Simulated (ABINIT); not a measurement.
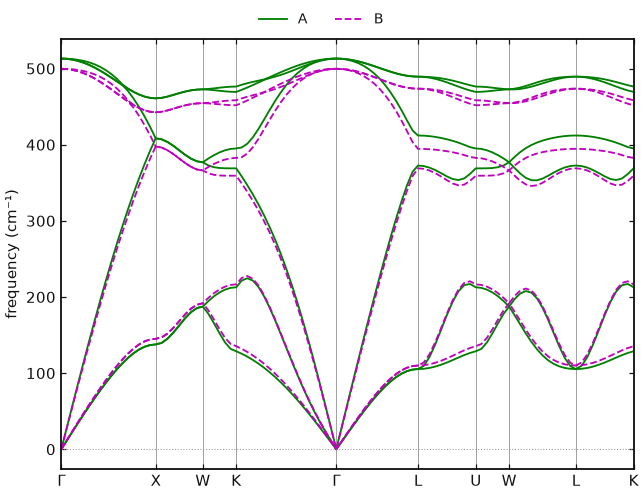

The figure compares two calculations of the phonon dispersion along Γ–X–W–K–Γ–L–U–W–L–K. The first is for Si, space group Fd-3m (No. 227).

Cell as given: a = 3.849 Å, b = 3.849 Å, c = 3.849 Å, α = 60.00°, β = 60.00°, γ = 60.00°; 2 atoms.

Calculation (ABINIT 10.8.3): plane-wave DFT, no spin polarisation; harmonic phonon branches along a path of special points, imaginary ones negative. Level: LDA.

- k mesh: 4×4×4
- occupations: fixed
- potentials: PseudoDojo NC SR LDA v0.4.1 standard
- wave cutoff: 381 eV
- program settings: q mesh 2,2,2, cutoff over hint 0.88

In the second, the cell is compressed by 2.6 % in volume, to 19.64 Å³/atom. The second calculation uses wave cutoff 435.3822 eV.

**Which of A and B is the second calculation, and what did the change do?**

A. The highest frequency on the path rises from 499.7 to 513.1 cm⁻¹ (+2.7 %) and the lowest frequency at X falls from 145.1 to 137.7 cm⁻¹ (−5.1 %). The shift of the highest frequency on the path amounts to a Grüneisen parameter of 1.00.

For both, limits of the calculation: k mesh coarse for field response; the branches are interpolated from a coarse 2×2×2 mesh of wave vectors.

Of two timed runs behind this, the shorter needed 29 s of wall time and the longer 1.7 min, on 1 to 4 threads or MPI ranks of Arm Neoverse V1. The hosts were shared with other jobs.
